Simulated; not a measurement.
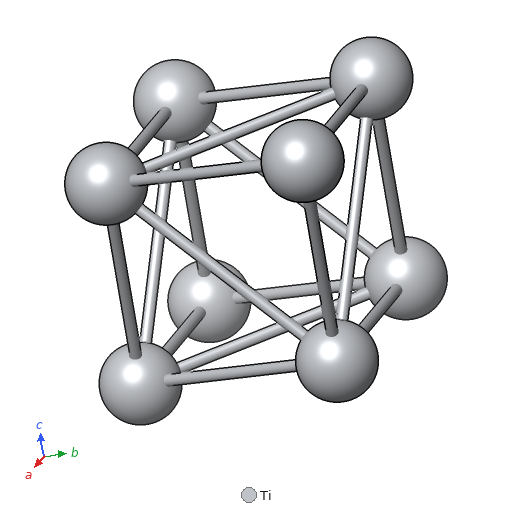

System: Ti, space group Fm-3m (No. 225). The picture shows the cell.

Structure:
```yaml
crystal:
  lattice:
    - [0.00000, 2.03000, 2.03000]
    - [2.03000, 0.00000, 2.03000]
    - [2.03000, 2.03000, 0.00000]
  atoms:
    - { symbol: Ti, position: [0.00000, 0.00000, 0.00000] }
```

How it was computed, with an electronic-structure code: homogeneous strain of a crystal along one Voigt pattern with engineering shear, fractional coordinates fixed, by plane-wave density functional theory with PAW datasets, free energies less that of the undisturbed cell; scalar-relativistic. Level: r2SCAN, no spin polarisation.

| setting | value |
| --- | --- |
| wave cutoff | 500 eV |
| k mesh | 20×20×20 |
| occupations | Gaussian |
| smearing width | 0.15 eV |
| k shift | (0, 0, 0) (mesh steps) |
| start | as given |
| strain pattern | (0, 0, 1, 0, 0, 0) (xx yy zz yz xz xy with engineering shear) |

Predict the energy change against strain. The strain takes the values −0.1500, −0.1125, −0.0750, −0.0375, 0.0000, 0.0375, 0.0750, 0.1125, 0.1312, 0.1500.

The energy falls towards positive values, so the start isn't a stationary minimum along this path. The energy change is 272 meV/atom at strain −0.1500 and 80 meV/atom at 0.1500; the lowest computed point is at strain 0.0375 (−7 meV/atom), and no other minimum shows. The slope of stress against strain at the start, which at zero pressure is the clamped-ion constant C33, is 148 GPa. The second derivative of tensile stress is −430 GPa.

```csv
strain,energy change (meV/atom)
-0.1500,272
-0.1125,162
-0.0750,81
-0.0375,29
0.0000,0
0.0375,-7
0.0750,5
0.1125,35
0.1312,55
0.1500,80
```

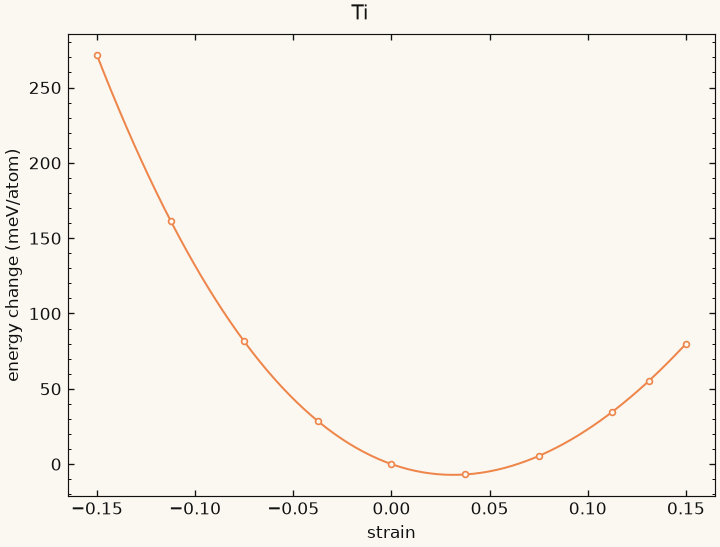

Keep in mind: reference crystal is not relaxed.

Timing: 10 of the runs behind this (r2SCAN single point) took 6 to 32 s of wall time each (median 27 s), on one thread of Arm Neoverse V2 or Intel Xeon at 2.5 GHz (Skylake/Cascade Lake). Launch command: `dft run input.yaml --threads 1 --pin off --max-ram 2560MiB --backend cpu --events-out ev --progress --plain --runs-dir out`. The hosts were shared with other jobs. The program was a development build.
